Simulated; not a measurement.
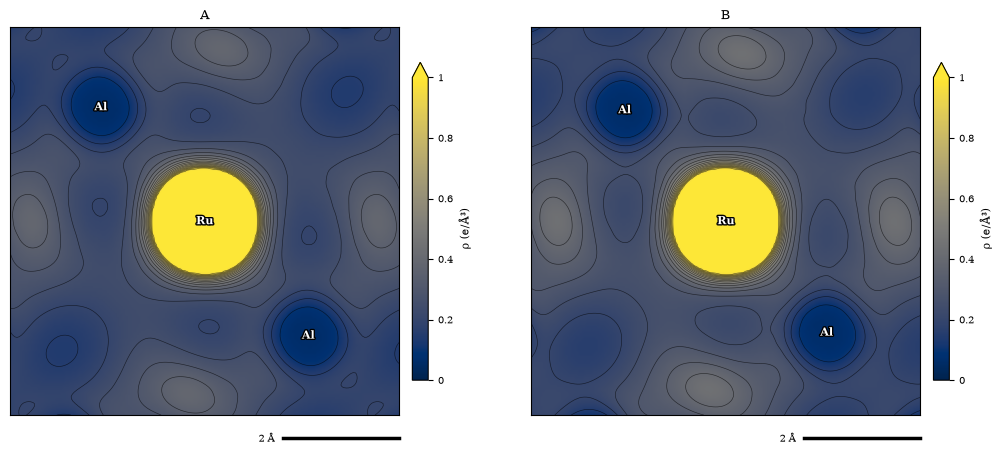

Al2Ru. The valence charge density (pseudo) of two cells that differ in size, on the (011) plane of each (indices in the axes of the calculation cell), at one length scale and on one colour scale: A has 14.3 Å³ an atom and B 13.2.

All numbers below come from Kohn-Sham DFT of a periodic cell, PBE, built-in PAW.

In a PAW calculation such maps are meaningful between the atoms, not at the nuclei.

Question: What changes from the larger cell to the smaller?

Answer: From the larger cell to the smaller, Al–Ru goes from 2.66 to 2.59 Å, and the density at its midpoint from 0.33 to 0.37 e/Å³; the pressure goes from −2.9 to 12 GPa.

Of two timed runs behind this (PBE single point; inputs of 6 atoms), the shorter took 5.5 s of wall time and the longer 5.7 s, on 2 threads of Arm Neoverse V1. The hosts were shared, so the times are rough. The program was a development build.
